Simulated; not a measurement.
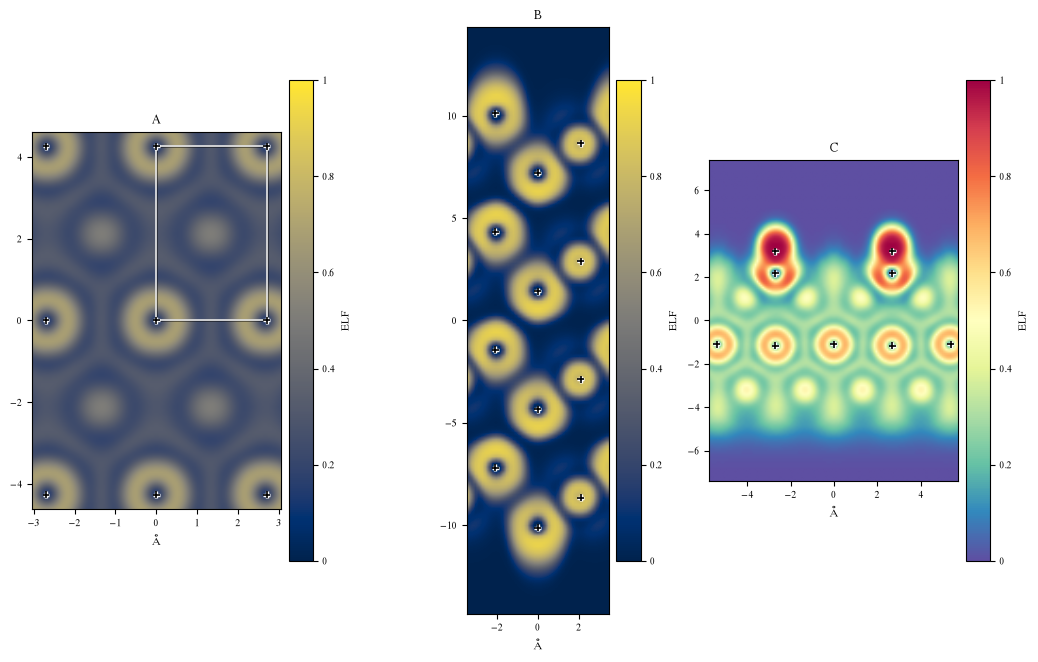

The electron localisation function of 3 systems, each on a plane through atoms (crosses mark nuclei in the plane).

The calculation used an electronic-structure code, DFT PBE+D3(BJ), scalar-relativistic, plane waves, PAW.

System 1: HRu₁₂N (slab), the (100) plane of the calculation cell, a cut from vacuum to vacuum. Relaxed with some atoms held in place (force components of up to 0.4 eV/Å remain on those); computed without spin polarisation.

```yaml
crystal:
  lattice:
    - [5.39519, 0.00000, 0.00000]
    - [-2.69759, 4.67237, 0.00000]
    - [0.00000, 0.00000, 24.26582]
  atoms:
    - { symbol: Ru, position: [0.16667, 0.33333, 0.35029] }
    - { symbol: Ru, position: [0.16667, 0.83333, 0.35029] }
    - { symbol: Ru, position: [0.66667, 0.33333, 0.35029] }
    - { symbol: Ru, position: [0.66667, 0.83333, 0.35029] }
    - { symbol: Ru, position: [0.33608, 0.16399, 0.43642] }
    - { symbol: Ru, position: [0.33608, 0.67216, 0.43643] }
    - { symbol: Ru, position: [0.82792, 0.16400, 0.43642] }
    - { symbol: Ru, position: [0.83338, 0.66675, 0.43399] }
    - { symbol: Ru, position: [0.16675, 0.33336, 0.51990] }
    - { symbol: Ru, position: [0.18736, 0.84373, 0.52393] }
    - { symbol: Ru, position: [0.65633, 0.31270, 0.52393] }
    - { symbol: Ru, position: [0.65633, 0.84373, 0.52393] }
    - { symbol: N, position: [0.83338, 0.66677, 0.57181] }
    - { symbol: H, position: [0.83351, 0.66693, 0.61389] }
```

System 2: Ru, the (100) plane of the conventional cell. Space group P6₃/mmc; computed without spin polarisation.

```
Ru
1.0
     2.69759    0.00000    0.00000
    -1.34880    2.33619    0.00000
     0.00000    0.00000    4.26582
Ru
2
Direct
  0.33333 0.66667 0.25000
  0.66667 0.33333 0.75000
```

System 3: HfS₂ (slab), the (110) plane of the calculation cell, a cut from vacuum to vacuum. 

```xyz
12
Lattice="3.6092 0.0000 0.0000 -1.8046 3.1257 0.0000 0.0000 0.0000 66.4451" Properties=species:S:1:pos:R:3 pbc="T T T"
S     1.8046    1.0419   23.1016
Hf    0.0000    0.0000   24.5601
S     0.0000    2.0838   26.0159
S     1.8046    1.0419   28.8830
Hf    0.0000    0.0000   30.3382
S     0.0000    2.0838   31.7933
S     1.8046    1.0419   34.6518
Hf    0.0000    0.0000   36.1069
S     0.0000    2.0838   37.5621
S     1.8046    1.0419   40.4292
Hf    0.0000    0.0000   41.8850
S     0.0000    2.0838   43.3434
```

Match each panel to its system.

Answer. Panel A is system 2, Ru: the plane holds Ru. Ru–Ru (2.70 Å): the ELF is about 0.30 at the midpoint. Panel B is system 3, HfS₂: the plane holds S and Hf. Hf–S (2.54 Å): the ELF peaks at about 0.85 in the valence shell of S, 0.8 Å from its nucleus, and is about 0.40 at the midpoint. Panel C is system 1, HRu₁₂N: the plane holds Ru, N and H. N–H (1.02 Å): the ELF climbs to about 1 towards the hydrogen, as it does in any bond to H (an ordinary covalent bond to hydrogen).

Wall-clock times: PBE+D3(BJ) cell relaxation (2 runs, 2 to 12 atoms), 15 to 94 s each on 2 to 4 threads; PBE+D3(BJ) relaxation (14 atoms), 8.3 min on 8 threads. They ran on various Arm Neoverse and Intel Xeon processors. Launch command of the longest: `dft run input.yaml --threads 8 --pin off --max-ram 22528MiB --backend cpu --events-out ev --progress --plain --runs-dir out`. The times give a sense of scale, and aren't a controlled comparison. The hosts were shared with other jobs. The program was a development build.
